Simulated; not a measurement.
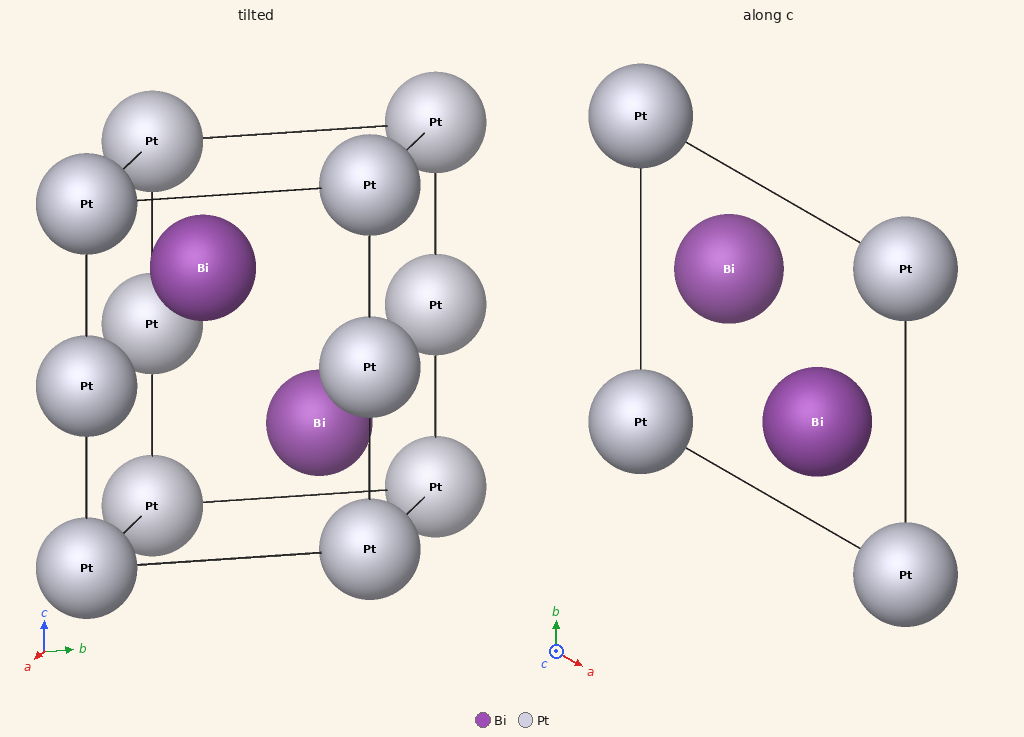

A spheres-only rendering, viewed slightly off an axis and along the c axis. The wireframe shows the conventional unit cell.

Unit-cell dimensions: a = 4.428 Å, b = 4.428 Å, c = 5.572 Å, α = 90.00°, β = 90.00°, γ = 120.00°.

**Find the formula by counting the atoms in the cell.**

BiPt. The cell holds 2 Bi, 2 Pt, counting shared atoms by their share.

**Give the space group.**

P6_3/mmc (No. 194), with Bi on 2c and Pt on 2a.

**To which structure type does it belong?**

Nickel arsenide (NiAs) type.

Its origin is a structure as deposited in the Crystallography Open Database. Earlier steps of the study may have refined or changed the cell and positions. The program was used for an electronic-structure calculation on it.

Timing: the PBE single point behind this (4 atoms in its input) took 50 s of wall time on one thread of Intel Xeon 6975P-C (Granite Rapids). The host was shared, so the time is rough. The program was a development build.
